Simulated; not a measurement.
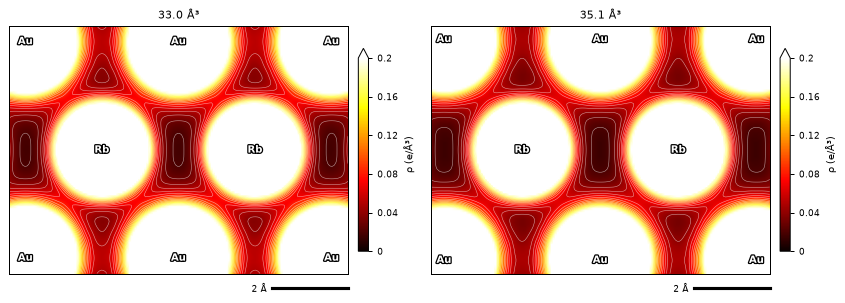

RbAu. The valence electron density of cells scaled evenly to different volumes (given per atom above each panel), on the (011) plane of each (indices in the axes of the cell below), at one length scale and on one colour scale.

The calculation used an electronic-structure code, Kohn-Sham DFT of a periodic cell, PBE, built-in PAW.

Core electrons are frozen (PAW), and the valence fields are smoothed inside the atomic spheres.

The largest cell:

```cif
data_structure
_symmetry_space_group_name_H-M 'P 1'
_symmetry_Int_Tables_number 1
_cell_length_a 4.1251
_cell_length_b 4.1251
_cell_length_c 4.1251
_cell_angle_alpha 90.000
_cell_angle_beta 90.000
_cell_angle_gamma 90.000
_cell_volume 70.20
loop_
_atom_site_label
_atom_site_type_symbol
_atom_site_fract_x
_atom_site_fract_y
_atom_site_fract_z
_atom_site_occupancy
Au1 Au 0.00000 0.00000 0.00000 1
Rb1 Rb 0.50000 0.50000 0.50000 1
```

| volume (Å³/atom) | Rb–Au contact in the plane (Å) | ρ at its midpoint (e/Å³) | pressure (GPa) | gap on the mesh (eV) | 
| --- | --- | --- | --- | --- |
| 33.03 | 3.501 | 0.079 | 1.7 | 1.07 | 
| 34.41 | 3.549 | ? | ? | ? | 
| 35.10 | 3.572 | 0.070 | 0.7 | 1.11 | 

Question: What values belong in the row with question marks?

Answer: Over the known rows ln ρ falls by 1.70 per Å of Rb–Au distance (the line through the two), which gives 0.073 e/Å³ at 3.549 Å; the calculation gives 0.073 e/Å³. For the pressure, a straight line in volume between the neighbouring rows gives 1.0 GPa; the calculation gives 1.0. For the gap on the mesh, a straight line in volume between the neighbouring rows gives 1.10 eV; the calculation gives 1.10.

Cost: 3 timed runs behind this (PBE single point; inputs of 2 atoms) needed 1.7 to 2 s of wall time each, on 2 threads of Intel Xeon at 2.7 GHz. Launch command: `dft run input.yaml --threads 2 --pin off --max-ram 5120MiB --backend cpu --events-out ev --progress --plain --runs-dir out`. The hosts were shared, so the times are rough. The program was a development build.
